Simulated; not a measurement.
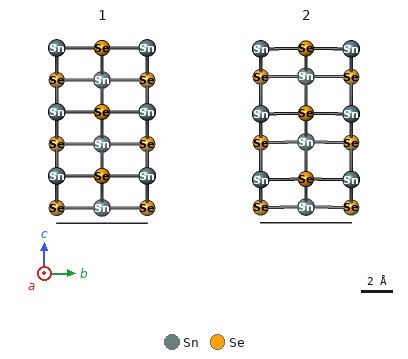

Two geometries of a slab of composition SnSe (cut from the Fm-3m phase), drawn at one scale. One is the start of a relaxation, the other its converged end. A ball-and-stick model of the cell of the calculation, outlined in the plane, without the vacuum, seen along the a axis.

Method: DFT PBEsol, scalar-relativistic, plane waves, PAW. (plane-wave cutoff 420 eV; k-point mesh 6 × 5 × 1; occupations gaussian; smearing width 0.05 eV; no spin polarisation; dipole correction; atoms relaxed in a fixed cell; force threshold 0.02 eV/Å; at most 60 steps)

Which one is relaxed?

Answer. Structure 2 is the relaxed one. Case: (1 1 0) slab, atoms relaxed. The slab is the (1 1 0) face of SnSe. The largest moves relative to the structure's centre, 0.24 Å, are those of Sn atoms. By element the largest moves are Sn 0.24 Å, Se 0.21 Å. The lattice vectors keep their values. Some distances before and after: Se–Sn 2.973 → 3.221 Å, Se–Sn 2.973 → 2.790 Å, Se–Sn 2.973 → 2.823 Å. Among the angles between lasting bonds that change: Sn–Se–Sn 90.0° → 81.5°, Se–Sn–Se 90.0° → 81.5°, Se–Sn–Se 90.0° → 81.7°. The energy falls by 0.568 eV per cell of the calculation in 4 geometry steps. The largest force component goes from 0.93 to 0.0063 eV/Å. The run took 8.7 min on 1 thread of Intel(R) Xeon(R) Platinum 8259CL CPU @ 2.50GHz (Skylake/Cascade Lake), on a shared host, peak memory 1.2 GiB.
